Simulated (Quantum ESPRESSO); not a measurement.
## A series of single points on InSe

System: InSe (R3m, 4 atoms in the cell).
Method: Kohn-Sham DFT of a periodic cell, r2SCAN, SG15 PBE 1.2, no spin polarisation (Quantum ESPRESSO 7.5).

The 7 runs differ only in the geometry, by an even scaling of the cell at fixed fractional positions. The structure derives from an entry of the Crystallography Open Database.

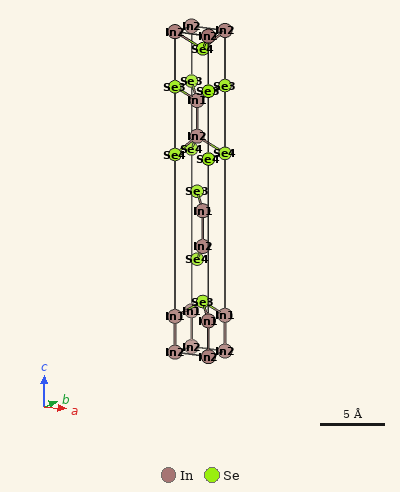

Figure 1. The structure of run 4 (ball-and-stick view of the cell 3 times as large as that of the calculation, set on its symmetry axes, seen slightly off an axis; atoms are numbered from 1 in the order of the input). An atom can appear more than once, as a periodic image.

### Input of run 4
```
&CONTROL
  calculation = 'scf'
  prefix = 'pwscf'
  outdir = './tmp'
  pseudo_dir = './pseudo'
  tstress = .true.
  disk_io = 'nowf'
/
&SYSTEM
  ibrav = 0
  nat = 4
  ntyp = 2
  ecutwfc = 70
  nbnd = 27
  input_dft = 'r2scan'
  occupations = 'smearing'
  smearing = 'fd'
  degauss = 0.00367493
  nosym = .true.
  nr1 = 96
  nr2 = 96
  nr3 = 96
/
&ELECTRONS
  conv_thr = 1d-08
  electron_maxstep = 120
  mixing_beta = 0.5
/
ATOMIC_SPECIES
In   114.8180 In_ONCV_PBE-1.2.upf
Se    78.9710 Se_ONCV_PBE-1.2.upf
CELL_PARAMETERS angstrom
   2.0000000000    1.1547005384    8.4400000000
  -2.0000000000    1.1547005384    8.4400000000
   0.0000000000   -2.3094010768    8.4400000000
ATOMIC_POSITIONS crystal
In     0.8886000000    0.8886000000    0.8886000000
In     0.0000000000    0.0000000000    0.0000000000
Se     0.1719000000    0.1719000000    0.1719000000
Se     0.3835000000    0.3835000000    0.3835000000
K_POINTS automatic
3 3 3 0 0 0
```

Command:
```bash
OMP_NUM_THREADS=1 mpirun -n 4 pw.x -nk 2 -in pw.in > pw.out
```

Run 3 differs from it as follows:
```diff
-   2.0000000000    1.1547005384    8.4400000000
-  -2.0000000000    1.1547005384    8.4400000000
-   0.0000000000   -2.3094010768    8.4400000000
+   1.9865767768    1.1469506368    8.3833539979
+  -1.9865767768    1.1469506368    8.3833539979
+   0.0000000000   -2.2939012737    8.3833539979
```

### Results, with one run withheld

| run | volume per atom (Å³) | free energy per atom, from the lowest run given (meV) | pressure (GPa) | gap on the mesh (eV) |
| --- | --- | --- | --- | --- |
| 1 | 27.483 | 35.96 | 5.05 | 1.79 |
| 2 | 28.068 | 19.96 | 3.60 | 1.72 |
| 3 | 28.652 | ? | ? | ? |
| 4 | 29.237 | 2.49 | 1.14 | 1.60 |
| 5 | 29.822 | 0.00 | 0.10 | 1.54 |
| 6 | 30.406 | 1.11 | −0.83 | 1.49 |
| 7 | 30.991 | 5.42 | −1.65 | 1.44 |

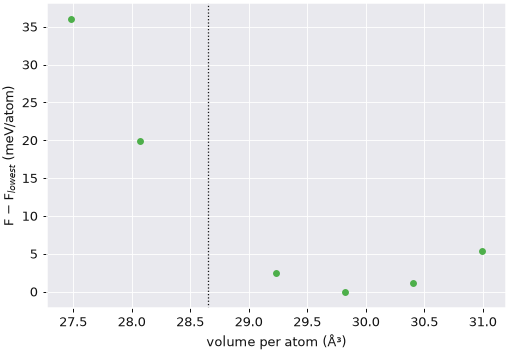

Figure 2. Free energy per atom of the runs given; the dotted line marks run 3.

Fit the runs given and predict run 3.

A cubic polynomial in V^(−2/3) (the Birch–Murnaghan form), fitted to the 6 runs given, misses them by at most 0.01 meV per atom. With x = V^(−2/3) − 0.10524 Å⁻², it reads F = 2.1018 + 2892.9 x + 9.7655e+05 x² + 3.1214e+06 x³ (meV per atom). At run 3 it gives 8.99 meV per atom, and the run itself gives 8.99. The slope of the fit gives a pressure −dF/dV of 2.37 GPa there, and the run prints 2.30 GPa. The two needn't agree exactly: the fit is approximate, and the printed stress carries an error of its own. The fit has its minimum at 29.925 Å³ per atom, where V d²F/dV² gives 49.3 GPa. Cell shape and fractional positions are held, so this is the stiffness under even scaling; the relaxed bulk modulus wasn't computed and can be far lower in a crystal of layers, chains or molecules like this one. The gap on the mesh goes, without turning, from 1.79 eV in run 1 to 1.44 eV in run 7; run 3 has 1.66 eV. These are gaps of this functional on this mesh, which can miss the band edges; they aren't the measured gap.

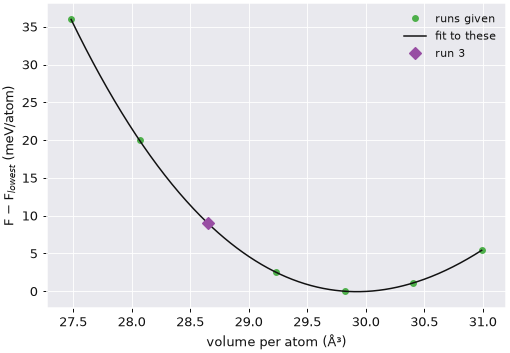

Figure 3. The fit and the withheld run.

### Some lines of the output (run 3)
```
[...]
     total energy              =    -245.17107528 Ry
     total energy              =    -245.54698337 Ry
     total energy              =    -245.55079380 Ry
     total energy              =    -245.55104158 Ry
     total energy              =    -245.55104844 Ry
     total energy              =    -245.55105186 Ry
     total energy              =    -245.55105229 Ry
     total energy              =    -245.55105233 Ry
     total energy              =    -245.55105234 Ry
     the Fermi energy is     7.1723 ev
!    total energy              =    -245.55105234 Ry
     The total energy is F=E-TS. E is the sum of the following terms:
     Computing stress (Cartesian axis) and pressure
          total   stress  (Ry/bohr**3)                   (kbar)     P=       23.00
```

Notes: Further notes kept with the run: potentials made for another functional. Points of doubt noted for this run: coarse mesh; potentials made for another functional.

Time and hardware: 3 of the runs behind this (r2SCAN single point; inputs of 4 atoms) needed 2.5 to 2.6 min of wall time each, on 4 MPI ranks of Intel Xeon 6975P-C (Granite Rapids). The hosts were shared with other jobs.
